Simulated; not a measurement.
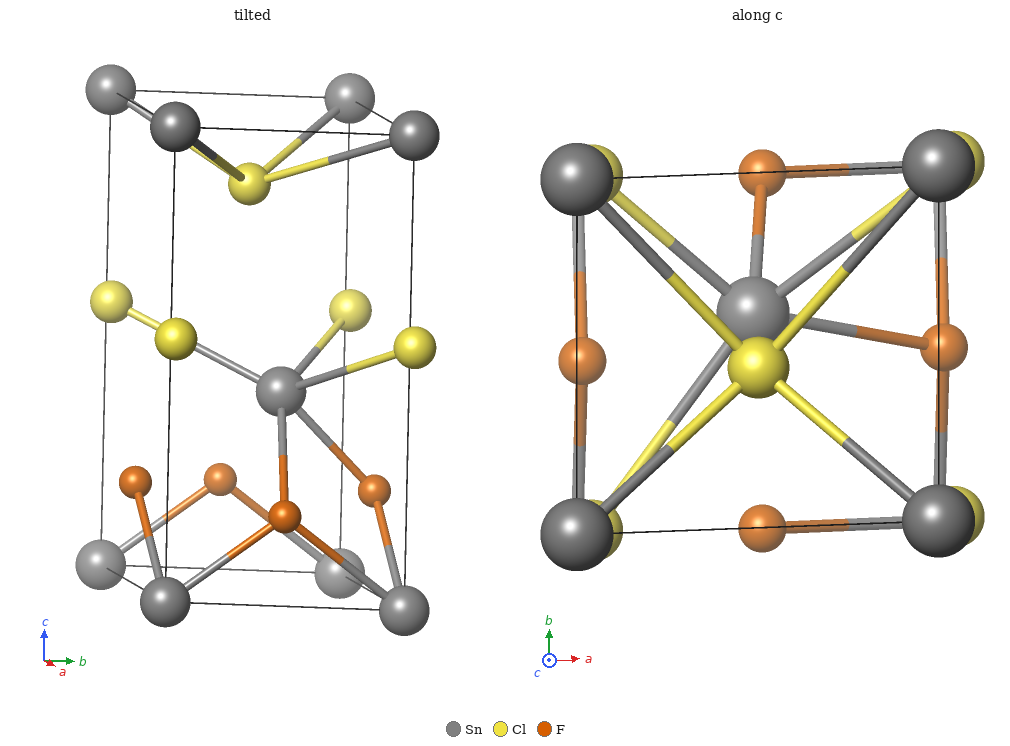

This ball-and-stick model is shown slightly off an axis and along the c axis. The edges of the unit cell are marked.

SnClF, a = 3.79 Å, b = 3.72 Å, c = 7.38 Å, α = 93.90°, β = 85.42°, γ = 88.16°.

Electronic-structure method: DFT PBEsol, scalar-relativistic, plane waves, PAW. Parameters: an energy cutoff of 420 eV, 8×8×4 k-mesh, Gaussian smearing of 0.05 eV, no spin polarisation.

> Classify it as metallic or gapped, with the value.

A semiconductor at this level, with a gap of 1.86 eV on the k-mesh (the true edges may lie between mesh points, so the gap can be somewhat smaller).

> Give the pressure and its sign.

The computed pressure is 12.1 GPa (compressed: it would expand). The stress isn't hydrostatic: its largest component is 14.4 GPa in size.

Starting structure: a structure listed in the Materials Project. The cell was then strained or its atoms displaced on purpose. It was run through an electronic-structure code as a DFT input.

At this level of theory the cell isn't at rest (compressed, at 12 GPa and force components up to 1.6 eV/Å), so its distances can differ from those at equilibrium, the more so the softer the solid.

Cost: the PBEsol single point behind this (6 atoms in its input) needed 1.8 min of wall time on one thread of Intel Xeon at 2.5 GHz (Skylake/Cascade Lake), with a peak memory of 0.59 GiB. The command was `dft run input.yaml --threads 1 --pin off --max-ram 2560MiB --backend cpu --events-out ev --progress --plain --runs-dir out`. The host was shared with other jobs. The program was a development build.
